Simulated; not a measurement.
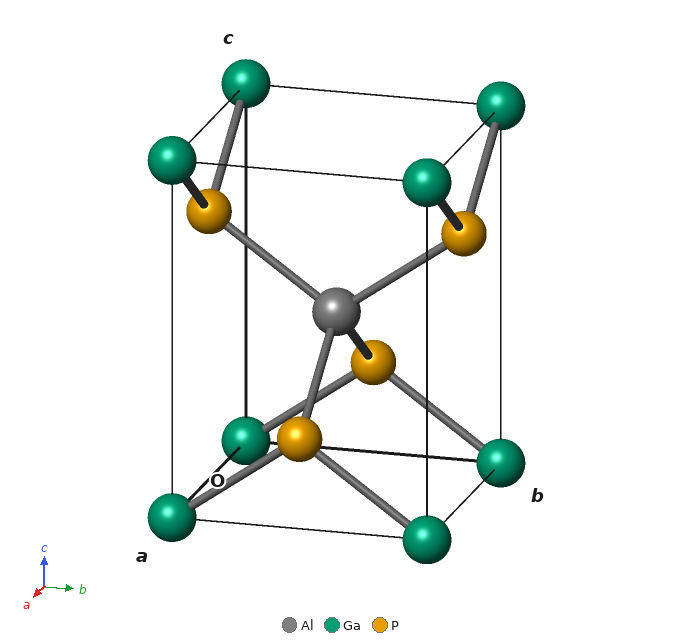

Crystal: AlGaP₂, the input geometry of an electronic-structure calculation (not necessarily at equilibrium). One unit cell is drawn above. All values are computed from the atomic coordinates in the standard setting (tolerance 0.002 Å).

```
Al Ga P
1.0
     3.86549    0.00000    0.00000
     0.00000    3.86549    0.00000
     0.00000    0.00000    5.45561
Al Ga P
1 1 2
Direct
  0.50000 0.50000 0.50000
  0.00000 0.00000 0.00000
  0.00000 0.50000 0.25039
  0.50000 0.00000 0.74961
```

> What is its point group?

-42m (D2d), order 8, tetragonal system: one −4 axis, two twofold axes, two mirror planes.

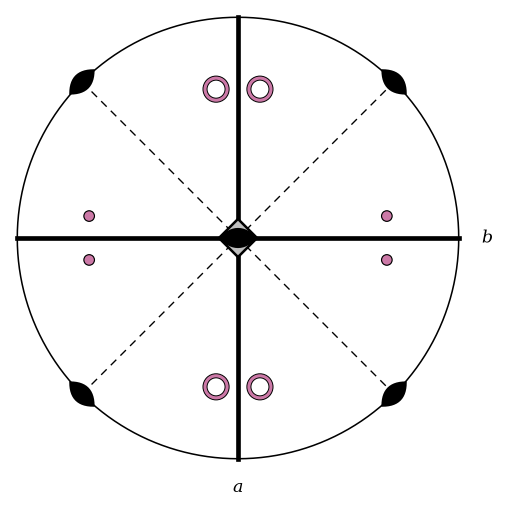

Stereographic projection: filled dots lie in the upper hemisphere, open rings in the lower; heavy lines are mirror planes (a heavy rim: a mirror in the plane of the page); lens, triangle, square and hexagon are 2-, 3-, 4- and 6-fold axes, a lens in an open square is −4, a triangle in an open hexagon −6; thin dashed diameters join the ends of axes that lie in the page; a small open circle marks inversion. The poles are one general form. The c axis points at the viewer.

> What does this class allow?

Class -42m is not centrosymmetric; not polar, but piezoelectricity is allowed; it is not chiral. Its Laue class is 4/mmm.

The PBEsol single point behind this (16 atoms in its input) took 5.7 s (wall time) on 4 threads (processor not recorded). The command was `dft run input.yaml --threads 4 --pin off --max-ram 5120MiB --backend cpu --events-out ev --progress --plain --runs-dir out`. The program was a development build.
